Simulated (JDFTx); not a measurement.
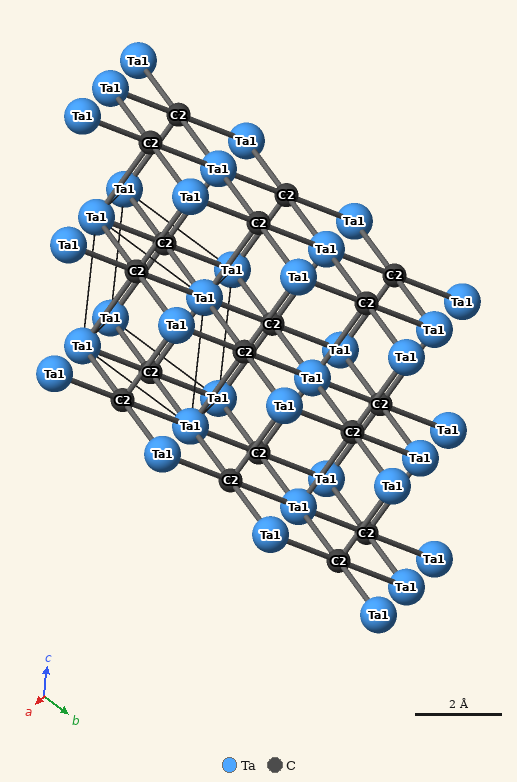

*The input geometry (ball-and-stick view of the reduced cell, repeated 2 × 3 × 2, seen slightly off an axis; atoms are numbered from 1 in the order of the input).*

Near neighbours in the crystal (not all of them lie inside the picture): Ta has 6 C at 2.24 to 2.26 Å; C has 6 Ta at 2.24 to 2.26 Å.

Run report: TaC, geometry relaxation

TaC (2 atoms in the cell), computed with Kohn-Sham DFT of a periodic cell, PBE, PseudoDojo-SR-PBE-0.5-standard, no spin polarisation (JDFTx 1.7.0 (patched build)).

The structure derives from an entry of the Crystallography Open Database. It belongs to a series of runs on one base structure; here: relaxed cell strained by 0.01 in Voigt component 1.

Input file
```
lattice \
    0.0000000000     4.2696941906     4.2696941906 \
    4.2274199907     0.0000000000     4.2274199907 \
    4.2274199907     4.2274199907     0.0000000000
coords-type Lattice
ion Ta     0.0000000000     0.0000000000     0.0000000000 1
ion C      0.5000000000     0.5000000000     0.5000000000 1

ion-species pseudo/Ta.upf
ion-species pseudo/C.upf
elec-cutoff 41 328
elec-ex-corr gga-PBE
kpoint-folding 10 10 10
elec-smearing Fermi 0.0018374661
elec-n-bands 14
electronic-SCF nIterations 100 energyDiffThreshold 1e-10
electronic-minimize nIterations 30 energyDiffThreshold 1e-7
forces-output-coords Cartesian
ionic-minimize nIterations 20 energyDiffThreshold 1e-8 knormThreshold 2e-5

dump-name run.$VAR
dump End Ecomponents EigStats BandEigs Kpoints Forces Stress ElecDensity Dtot KEdensity
```

Run on 1 thread of AMD EPYC (Zen 4), 64 GiB of memory available, shared host.

Command:
```bash
jdftx -c 1 -i TaC.in -o TaC.out
```

Output
```
*************** JDFTx 1.7.0 (patched build) ***************

Input parsed successfully to the following command list (including defaults):
[... the input with its defaults ...]

---------- Setting up symmetries ----------

Non-trivial transmission matrix:
[   1   0   0  ]
[   0   1   0  ]
[   0  -1   1  ]
with reduced lattice vectors:
[      0.000000      0.000000      4.269694  ]
[      4.227420     -4.227420      4.227420  ]
[      4.227420      4.227420      0.000000  ]

Found 16 point-group symmetries of the bravais lattice
Found 16 space-group symmetries with basis
Applied RMS atom displacement 0 bohrs to make symmetries exact.

---------- Initializing the Grid ----------
R =
[            0      4.26969      4.26969  ]
[      4.22742            0      4.22742  ]
[      4.22742      4.22742            0  ]
unit cell volume = 152.608
G =
[  -0.735789   0.743147   0.743147  ]
[   0.735789  -0.743147   0.743147  ]
[   0.735789   0.743147  -0.743147  ]
Minimum fftbox size, Smin = [  52  52  52  ]
Chosen fftbox size, S = [  54  54  54  ]

---------- Initializing tighter grid for wavefunction operations ----------
R =
[            0      4.26969      4.26969  ]
[      4.22742            0      4.22742  ]
[      4.22742      4.22742            0  ]
unit cell volume = 152.608
G =
[  -0.735789   0.743147   0.743147  ]
[   0.735789  -0.743147   0.743147  ]
[   0.735789   0.743147  -0.743147  ]
Minimum fftbox size, Smin = [  36  36  36  ]
Chosen fftbox size, S = [  36  36  36  ]

---------- Exchange Correlation functional ----------
Initalized PBE GGA exchange.
Initalized PBE GGA correlation.

---------- Setting up pseudopotentials ----------
Width of ionic core gaussian charges (only for fluid interactions / plotting) set to 0

Reading pseudopotential file 'pseudo/Ta.upf':
  'Ta' pseudopotential, 'PBE' functional
  Generated using ONCVPSP code by D. R. Hamann
  13 valence electrons, 4 orbitals, 8 projectors, 1001 radial grid points, with lMax = 3
    5S    l: 0   occupation:  2.0   eigenvalue: -2.682802
    5P    l: 1   occupation:  6.0   eigenvalue: -1.447891
    5D    l: 2   occupation:  3.0   eigenvalue: -0.131962
    6S    l: 0   occupation:  2.0   eigenvalue: -0.200010
  Core radius for overlap checks: 2.22 bohrs.

Reading pseudopotential file 'pseudo/C.upf':
  'C' pseudopotential, 'PBE' functional
  Generated using ONCVPSP code by D. R. Hamann
  4 valence electrons, 2 orbitals, 4 projectors, 1001 radial grid points, with lMax = 1
    2S    l: 0   occupation:  2.0   eigenvalue: -0.505335
    2P    l: 1   occupation:  2.0   eigenvalue: -0.194238
  Core radius for overlap checks: 1.21 bohrs.

Initialized 2 species with 2 total atoms.

Folded 1 k-points by 10x10x10 to 1000 k-points.

---------- Setting up k-points, bands, fillings ----------
Reduced to 102 k-points under symmetry.
Computing the number of bands and number of electrons
Calculating initial fillings.
nElectrons:  17.000000   nBands: 14   nStates: 102

----- Setting up reduced wavefunction bases (one per k-point) -----
average nbasis = 1913.871 , ideal nbasis = 1913.583

---------- Setting up ewald sum ----------
Optimum gaussian width for ewald sums = 1.926395 bohr.
Real space sum over 1331 unit cells with max indices [  5  5  5  ]
Reciprocal space sum over 2197 terms with max indices [  6  6  6  ]

---------- Allocating electronic variables ----------
Initializing wave functions:  linear combination of atomic orbitals
Ta pseudo-atom occupations:   s ( 2 2 )  p ( 6 )  d ( 3 )
C pseudo-atom occupations:   s ( 2 )  p ( 2 )
	FillingsUpdate:  mu: +0.711202941  nElectrons: 17.000000
LCAOMinimize: Iter:   0  F: -64.6208467789136733  |grad|_K:  6.420e-03  alpha:  1.000e+00
	FillingsUpdate:  mu: +0.732217260  nElectrons: 17.000000
LCAOMinimize: Iter:   1  F: -64.7921151637898163  |grad|_K:  5.741e-04  alpha:  2.957e-01  linmin: -4.722e-01  cgtest:  9.075e-01
LCAOMinimize: Encountered beta<0, resetting CG.
[... 7 lines of inner loops ...]
LCAOMinimize: 	Predicted alpha/alphaT>3.000000, increasing alphaT to 9.013945e-01.
	FillingsUpdate:  mu: +0.729907613  nElectrons: 17.000000
LCAOMinimize: Iter:   5  F: -64.7932870747867611  |grad|_K:  3.498e-08  alpha:  9.379e-01  linmin:  6.456e-04  cgtest:  2.139e-03
LCAOMinimize: Converged (|Delta F|<1.000000e-06 for 2 iters).

-------- Electronic minimization -----------
Will mix electronic density at each iteration.
	FillingsUpdate:  mu: +0.729907613  nElectrons: 17.000000
	FillingsUpdate:  mu: +0.716822657  nElectrons: 17.000000
SCF: Cycle:  0   F: -64.839608890271819   dF: -4.632e-02   |Residual|: 5.675e-02   |deigs|: 2.468e-02
	FillingsUpdate:  mu: +0.714765502  nElectrons: 17.000000
SCF: Cycle:  1   F: -64.841051839452561   dF: -1.443e-03   |Residual|: 2.473e-02   |deigs|: 7.030e-03
	FillingsUpdate:  mu: +0.712236719  nElectrons: 17.000000
SCF: Cycle:  2   F: -64.841242701474116   dF: -1.909e-04   |Residual|: 7.742e-03   |deigs|: 4.610e-03
	FillingsUpdate:  mu: +0.711582298  nElectrons: 17.000000
SCF: Cycle:  3   F: -64.841253016173667   dF: -1.031e-05   |Residual|: 1.804e-03   |deigs|: 1.135e-03
	FillingsUpdate:  mu: +0.711735367  nElectrons: 17.000000
SCF: Cycle:  4   F: -64.841254313476384   dF: -1.297e-06   |Residual|: 4.024e-04   |deigs|: 3.463e-04
	FillingsUpdate:  mu: +0.711707815  nElectrons: 17.000000
SCF: Cycle:  5   F: -64.841254477183142   dF: -1.637e-07   |Residual|: 1.328e-04   |deigs|: 6.615e-05
	FillingsUpdate:  mu: +0.711697979  nElectrons: 17.000000
SCF: Cycle:  6   F: -64.841254492639820   dF: -1.546e-08   |Residual|: 6.762e-05   |deigs|: 3.421e-05
	FillingsUpdate:  mu: +0.711704455  nElectrons: 17.000000
SCF: Cycle:  7   F: -64.841254496022586   dF: -3.383e-09   |Residual|: 1.416e-05   |deigs|: 2.202e-05
	FillingsUpdate:  mu: +0.711705086  nElectrons: 17.000000
SCF: Cycle:  8   F: -64.841254496641326   dF: -6.187e-10   |Residual|: 1.048e-05   |deigs|: 1.402e-05
	FillingsUpdate:  mu: +0.711703739  nElectrons: 17.000000
SCF: Cycle:  9   F: -64.841254496778220   dF: -1.369e-10   |Residual|: 7.364e-06   |deigs|: 3.609e-05
	FillingsUpdate:  mu: +0.711704410  nElectrons: 17.000000
SCF: Cycle: 10   F: -64.841254496851235   dF: -7.302e-11   |Residual|: 9.750e-07   |deigs|: 1.404e-05
	FillingsUpdate:  mu: +0.711704422  nElectrons: 17.000000
SCF: Cycle: 11   F: -64.841254496859719   dF: -8.484e-12   |Residual|: 1.248e-06   |deigs|: 5.955e-06
SCF: Converged (|Delta E|<1.000000e-10 for 2 iters).

Setting wave functions to eigenvectors of Hamiltonian

# Stress tensor in Cartesian coordinates [Eh/a0^3]:
[  0.000248112            0            0  ]
[            0  3.25649e-05            0  ]
[            0            0  3.25649e-05  ]

# Ionic positions in lattice coordinates:
ion Ta   0.000000000000000   0.000000000000000   0.000000000000000 1
ion C   0.500000000000000   0.500000000000000   0.500000000000000 1

# Forces in Cartesian coordinates:
force Ta  -0.000000000000000   0.000000000000000  -0.000000000000000 1
force C   0.000000000000000   0.000000000000000  -0.000000000000000 1

# Energy components:
   Eewald =      -56.6733067570384605
       EH =        7.3575256174357966
     Eloc =      -30.4990091020957585
      Enl =        4.4335483366657336
      Exc =      -16.9646889930411078
 Exc_core =        6.3304771691198960
       KE =       21.1743018991430816
-------------------------------------
     Etot =      -64.8411518298107978
       TS =        0.0001026670489209
-------------------------------------
        F =      -64.8412544968597189

IonicMinimize: Iter:   0  F: -64.841254496859719  |grad|_K:  3.350e-47
IonicMinimize: Converged (|grad|_K<2.000000e-05).

#--- Lowdin population analysis ---
# oxidation-state Ta +0.825
# oxidation-state C -0.773

Dumping 'run.eigStats' ...
	eMin: -1.817948 at state 0 ( [ +0.000000 +0.000000 +0.000000 ] spin 0 )
	HOMO: +0.710875 at state 2 ( [ +0.000000 +0.000000 +0.200000 ] spin 0 )
	mu  : +0.711704
	LUMO: +0.716142 at state 79 ( [ +0.300000 +0.000000 -0.400000 ] spin 0 )
	eMax: +1.164121 at state 73 ( [ +0.200000 +0.400000 -0.300000 ] spin 0 )
	HOMO-LUMO gap: +0.005267
	Optical gap  : +0.027267 at state 2 ( [ +0.000000 +0.000000 +0.200000 ] spin 0 )
Done!
```

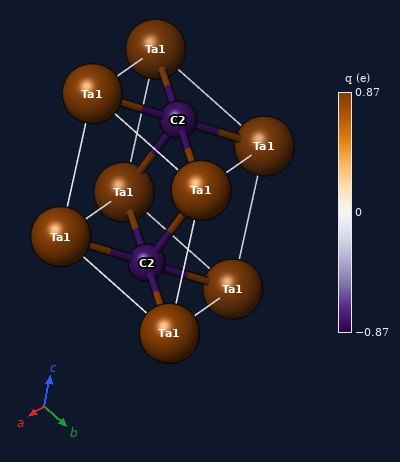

*Löwdin charges, as the colour of each atom (ball-and-stick view of the reduced cell, seen slightly off an axis; atoms are numbered from 1 in the order of the input).*

By element: Ta +0.82 and C −0.77 e.

Summary

```csv
quantity,value
outcome,converged
space group (tolerance 0.01 Å),I4/mmm (139)
electrons treated,17
free energy,−1764.4204 eV
Fermi energy,19.366 eV
gap on the k-point mesh,none (metallic)
pressure,−3.07 GPa
final volume,22.61 Å³
largest force (length of the vector),under 0.001 eV/Å
wall time,75 s
peak memory,0.21 GiB
```

Notes

Spin–orbit coupling is left out, which matters for Ta.
